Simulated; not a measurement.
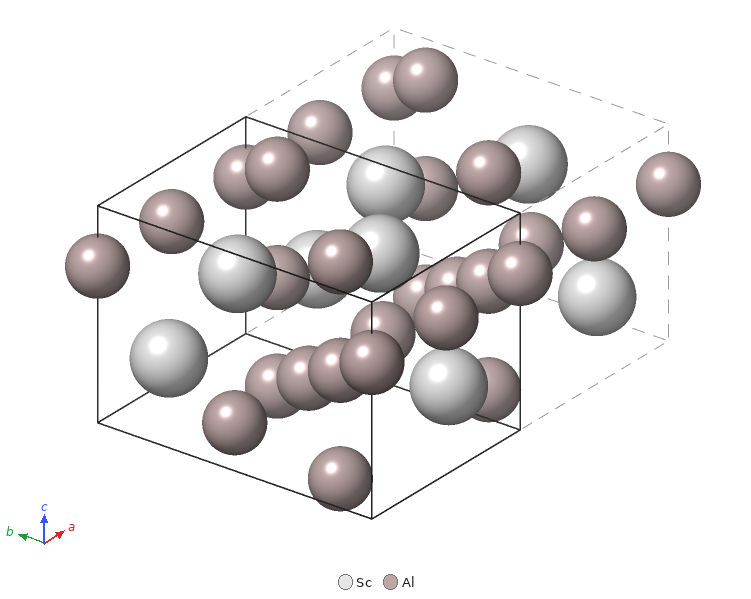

Shown here is a spheres-only view of the crystal, taken from a general direction. Solid lines give the conventional unit cell, repeated here 2×1×1 times.

ScAl$_{2}$, space group Ima2 (No. 46), a = 5.34 Å, b = 7.56 Å, c = 5.34 Å, α = 90.00°, β = 90.00°, γ = 90.00°.

Run with an electronic-structure code, DFT r2SCAN, scalar-relativistic, plane waves, PAW and these settings: a 500 eV plane-wave basis, k-points about 0.12 Å⁻¹ apart, Gaussian smearing of 0.15 eV, no spin polarisation.

Metal or not?

A metal: bands cross the Fermi level.

How far is the cell from zero pressure?

The computed pressure is 0.5 GPa (compressed: it would expand).

The cell started as a structure listed in the Materials Project. The cell was then strained or its atoms displaced on purpose. The program was used for an electronic-structure calculation on it.

Time and hardware: the r2SCAN single point behind this (6 atoms in its input) took 51 s (wall time) on one thread of AMD EPYC 9R45 (Zen 5), with a peak memory of 1.1 GiB. The host was shared with other jobs. The program was a development build.
